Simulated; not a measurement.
# Energy of Pt along a strain of the cell

System: Pt (I4/mmm, 1 atom in the cell).
Method: DFT PBE, scalar-relativistic, plane waves, PAW, no spin polarisation.

The 5 runs differ only in the geometry, by a strain of the cell at fixed fractional positions. Against run 3, the strain is εzz = η. The structure derives from an entry of the Crystallography Open Database.

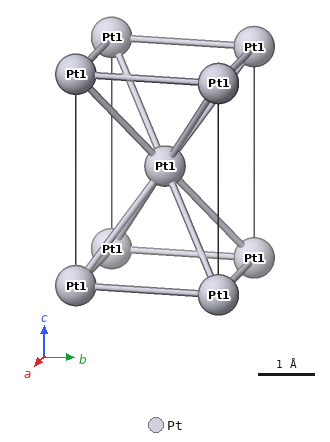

Figure 1. The structure of run 3 (ball-and-stick view of the cell 2 times as large as that of the calculation, set on its symmetry axes, seen slightly off an axis; atoms are numbered from 1 in the order of the input).

**Input of run 3**
```yaml
crystal:
  lattice:
    - [0.0, 1.8858023013, 1.985055054]
    - [1.8858023013, 0.0, 1.985055054]
    - [1.8858023013, 1.8858023013, 0.0]
  atoms:
    - { symbol: Pt, position: [0.0, 0.0, 0.0] }
basis:
  ecutwfc: 420
kpoints:
  mp_grid: { grid: [26, 26, 26] }
hamiltonian:
  xc: pbe
scf:
  occupations: { method: gaussian, width: 0.15 }
output:
  forces: true
  stress: true
  eigenvalues: true
```

Run 2 differs from it as follows:
```diff
-    - [0.0, 1.8858023013, 1.985055054]
-    - [1.8858023013, 0.0, 1.985055054]
+    - [0.0, 1.8858023013, 1.9354286776]
+    - [1.8858023013, 0.0, 1.9354286776]
```

**Results, with one run withheld**

```csv
run,strain parameter η (%),"free energy per atom, from the lowest run given (meV)",pressure (GPa)
1,−5.0000,263.65,57.87
2,−2.5000,?,?
3,0.0000,76.39,34.07
4,2.5000,26.59,24.82
5,5.0000,0.00,17.01
```

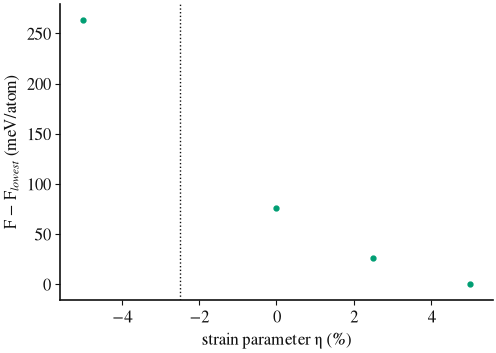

Figure 2. Free energy per atom of the runs given; the dotted line marks run 2.

Estimate the energy of run 2 from the others.

A quadratic polynomial in the coordinate, fitted to the 4 runs given, misses them by at most 1.31 meV per atom. With x = η − 0.6250, it reads F = 61.79 − 23.569 x + 2.1846 x² (meV per atom). At run 2 it gives 156.78 meV per atom, and the run itself gives 153.86. The fit has no minimum inside this range.

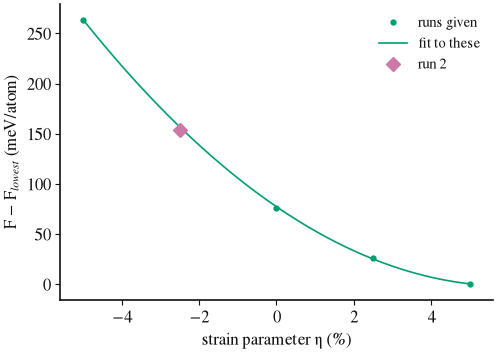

Figure 3. The fit and the withheld run.

**Output, shortened to warnings, some set-up lines, iterations and results (run 2)**
```
Basis set: ecut = 420 eV, 267 PW (Γ), exchange–correlation on 40×40×36 points (8 copies of the dense FFT grid, shifted against one another)
Symmetry: 16 space group operations
k-points: 1330 of 17576
Initial density: superposition of atomic densities (neutral atoms: chi_scale 0, normalization atom), corrected by the library's trained network
[...]
SCF iter   1: F=—  HF=-12522.791437 eV  |F-HF|=—  |Δ(HF+E_count)|=         —  Δρ=2.83e-3  dr2=1.56e-4  ethr=1.77e-3  ⟨swp⟩=5.0  Hψ=94575  notcnv=0
SCF iter   2: F=—  HF=-12522.791566 eV  |F-HF|=—  |Δ(HF+E_count)|=   1.29e-4  Δρ=1.47e-3  dr2=4.48e-5  ethr=8.65e-7  ⟨swp⟩=2.7  Hψ=40025  notcnv=0
SCF iter   3: F=—  HF=-12522.791710 eV  |F-HF|=—  |Δ(HF+E_count)|=   1.44e-4  Δρ=3.63e-4  dr2=1.72e-5  ethr=2.49e-7  ⟨swp⟩=2.0  Hψ=24038  notcnv=0
SCF iter   4: F=—  HF=-12522.791704 eV  |F-HF|=—  |Δ(HF+E_count)|=   5.22e-6  Δρ=8.68e-5  dr2=8.73e-7  ethr=9.53e-8  ⟨swp⟩=2.6  Hψ=25120  notcnv=0
SCF iter   5: F=-12522.791704 eV  HF=-12522.791704 eV  |F-HF|=1.90e-8  |Δ(HF+E_count)|=   2.38e-7  Δρ=2.05e-5  dr2=3.70e-8  ethr=4.85e-9  ⟨swp⟩=2.4  Hψ=23383  notcnv=0
SCF iter   6: F=-12522.791704 eV  HF=-12522.791704 eV  |F-HF|=5.69e-10  |Δ(HF+E_count)|=   8.80e-9  Δρ=3.18e-6  dr2=1.02e-9  ethr=2.06e-10  ⟨swp⟩=2.1  Hψ=53936  notcnv=0
SCF 1 converged in 6 iterations: F = -12522.791704 eV  dr2 = 1.02e-9
SCF converged after 6 iterations
Free energy (F): -12522.791704 eV
Harris-Foulkes:  -12522.791704 eV  (|F-HF|=5.69e-10)
Internal energy: -12522.772995 eV  (E = F + TS)
E sigma→0 (E₀):  -12522.782350 eV
Entropy (-TS):   -0.018709 eV (-18.709 meV/atom)
Fermi energy:    26.377268 eV
--- Per-component energies (eV) ---
  E_band       = -83.302328
  E_kinetic    = 642.547838
  E_local      = -1340.498744  (includes V_loc(G=0)·N_el)
  E_nonlocal   = 199.925577
  E_hartree    = 504.635731
  E_xc         = -263.695322
  E_vxc        = -305.447084  (∫ρ·V_xc dr)
  E_paw        = -9454.426052  (= ΣΔE_a)
  E_vpaw       = -289.100281  (= ΣTr[D̂ρ^β])
  E_aug_tail   = 0.000173  (compensation charges beyond the density's cutoff)
  E_ewald      = -2811.262196
  E_smearing   = -0.018709  (= −TS)
  E_closure    = 0.000000  (closes the sum)
  Σ components = -12522.791704   (vs F -12522.791704, Δ=0.00e0)
--- Forces (eV/Å), atoms counted from 1 ---
  atom   1  Pt     0.00000000     0.00000000    -0.00000000
  max |Σ_I F_I| component: 1.97e-31 eV/Å
--- Stress (GPa, compression-positive) ---
       46.433871       0.000000       0.000000
        0.000000      46.433871      -0.000000
        0.000000      -0.000000      42.149347
  P = ⅓ Tr σ = 45.0057 GPa (450.057 kbar)
```

Notes: Spin–orbit coupling is left out, which matters for Pt.

Cost: 5 timed runs behind this (PBE single point) took 6.3 to 17 s of wall time each (median 17 s), on one thread (processor not recorded). The program was a development build.
